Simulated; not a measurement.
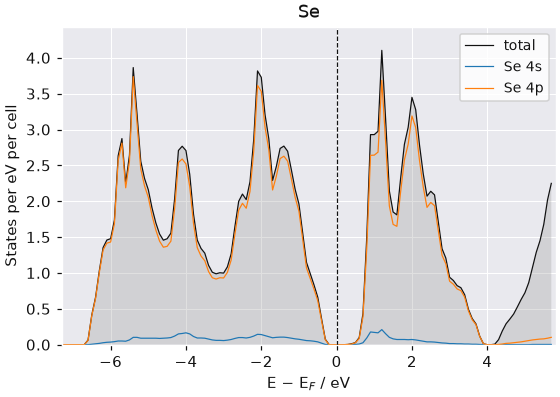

Density of states. Energies are counted from the Fermi level. The partial curves are projected on Löwdin-orthogonalised atomic shells.

System: Se, space group P3_121 (No. 152), 3 atoms in the cell.

```cif
data_structure
_symmetry_space_group_name_H-M 'P3_121'
_symmetry_Int_Tables_number 152
_cell_length_a 4.0681
_cell_length_b 4.0681
_cell_length_c 5.1277
_cell_angle_alpha 90.000
_cell_angle_beta 90.000
_cell_angle_gamma 120.000
_cell_volume 73.49
loop_
_atom_site_label
_atom_site_type_symbol
_atom_site_symmetry_multiplicity
_atom_site_Wyckoff_symbol
_atom_site_fract_x
_atom_site_fract_y
_atom_site_fract_z
_atom_site_occupancy
Se1 Se 3 a 0.24735 0.00000 0.33333 1
```

Computed with an electronic-structure code: DFT PBE+D3(BJ), spin-orbit coupling, plane waves, PAW, 12×12×8 k mesh, Gaussian smearing of 0.02 eV.

Q: Metal or insulator, going by the density of states?

A: There is a gap; over the k points computed it is 0.38 eV.

Q: How wide is the upper valence band?

A: The upper group of valence states starts about 6.4 eV under the valence-band top (which lies at −0.2 eV on this axis), with a gap beneath it; it holds about 12 electrons a cell.

Q: What is the character of the states on either side of the gap?

A: By projected weight, the top eV of the valence band is Se 4p almost alone; the bottom eV of the conduction band is Se 4p almost alone.

A run of the PBE+D3(BJ) single point with spin-orbit coupling behind this (3 atoms in its input) took 3.8 min on one thread of AMD EPYC 7R43 (Zen 3). Command: `dft run input.yaml --threads 1 --pin off --max-ram 2560MiB --backend cpu --events-out ev --progress --plain --runs-dir out`. The host was shared, and the program was a development build.
